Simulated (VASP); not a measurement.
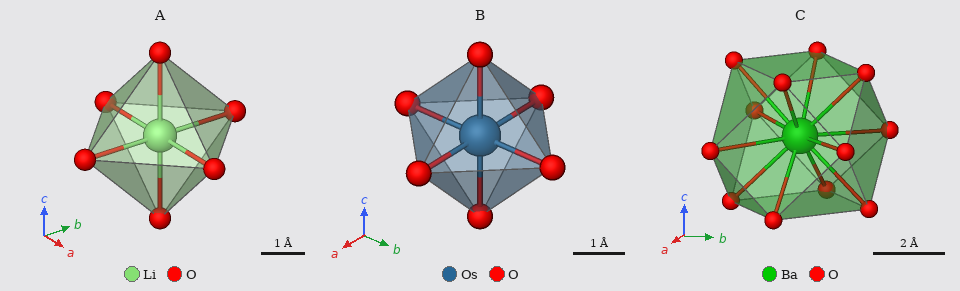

Coordination polyhedra in Ba₂LiOsO₆ (Fm-3m). Continuous shape measures are computed against ideal polyhedra (0 is ideal; above about 3 the distortion is strong). Origin: an entry of the Crystallography Open Database, as set up for an electronic-structure calculation.

Question: Which coordination does each panel show?

Answer: A. LiO6: an essentially ideal octahedron (coordination number 6, S = 0.00; next best trigonal prism, S = 16.7); mean bond 2.16 Å.
B. OsO6: an essentially ideal octahedron (coordination number 6, S = 0.00; next best trigonal prism, S = 16.7); mean bond 1.89 Å.
C. BaO12: a slightly distorted cuboctahedron (coordination number 12, S = 0.23; next best icosahedron, S = 5.5); mean bond 2.87 Å.

Cost: the PBE single point behind this (10 atoms in its input) needed 3.1 min on one MPI rank of AMD EPYC 7R13 (Zen 3). Launch command: `mpirun -np 1 vasp_std > vasp.out`. The host was shared, so the time is rough.
